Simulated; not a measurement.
CO$_{2}$

Input file:

```
crystal:
  lattice:
    - [2.3015063053, -2.1217870865, 0.0]
    - [2.3015063053, 2.1217870865, 0.0]
    - [0.0, 0.0, 5.8654566796]
  atoms:
    - { symbol: C, position: [0.0, 0.0, 0.0] }
    - { symbol: C, position: [0.5, 0.5, 0.5] }
    - { symbol: O, position: [0.7802751903, 0.2197248097, 0.8833680672] }
    - { symbol: O, position: [0.2197248097, 0.7802751903, 0.1166319328] }
    - { symbol: O, position: [0.7197248097, 0.2802751903, 0.3833680672] }
    - { symbol: O, position: [0.2802751903, 0.7197248097, 0.6166319328] }
basis:
  ecutwfc: 420
kpoints:
  mp_grid: { grid: [8, 8, 4] }
hamiltonian:
  xc: lda
scf:
  occupations: { method: fixed }
output:
  forces: true
  stress: true
  eigenvalues: true
  write_density: true
  write_potential: true
  elf: true
  volumetric_format: npy
relax:
  adjacent_minimum: "off"
  f_tol: 0.002
  max_steps: 60
  cell: { stress_tol: 0.02, p_target: 9.0 }
```

Launched as:

```sh
dft run input.yaml --threads 4 --pin off --max-ram 10240MiB --backend cpu --events-out ev --progress --plain --runs-dir out
```

Below, planes, directions and counts refer to the conventional cell (a = 4.60 Å, b = 4.24 Å, c = 5.87 Å, α = 90.00°, β = 90.00°, γ = 90.00°).

Space group Cmce; a cell that goes back to a database of computed crystals (as listed there, or changed since), not necessarily the ambient phase; computed pressure about 9 GPa in this cell.

Computed with DFT LDA, scalar-relativistic, plane waves, PAW.

Predict the valence pseudo-density and electron localisation function between the atoms.

Answer. C–O (1.16 Å): ρ at the midpoint is about 3.7 e/Å³; the ELF peaks at about 0.80 between the atoms (inside overlapping PAW spheres, so only a guide); a multiple bond.

Does the calculation give a band gap?

Answer. It is gapped, with a Kohn–Sham gap of 5.7 eV on the k-point mesh, an upper bound to the gap of this method.

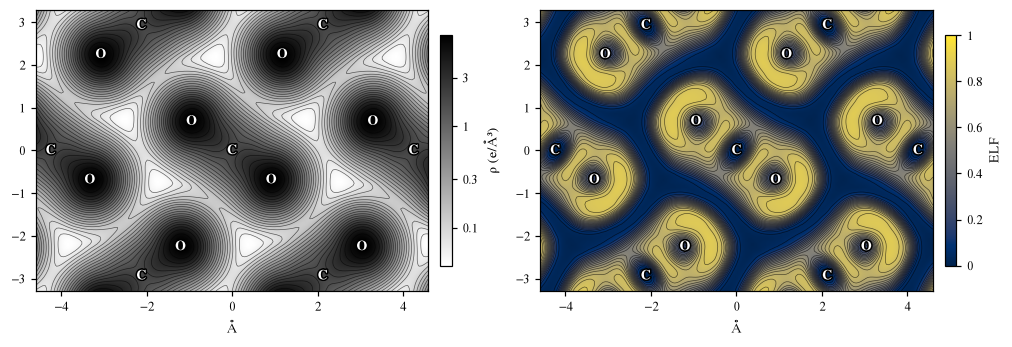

Computed valence pseudo-density and electron localisation function on the (100) plane of the conventional cell, in this order. 

The density is the valence pseudo-density of a PAW calculation; it isn't the true density close to the nuclei.

Timing: the LDA cell relaxation behind this (6 atoms in its input) took 21 s on 4 threads of Intel Xeon at 2.5 GHz (Skylake/Cascade Lake), with a peak memory of 0.41 GiB. The host was shared with other jobs. The program was a development build.
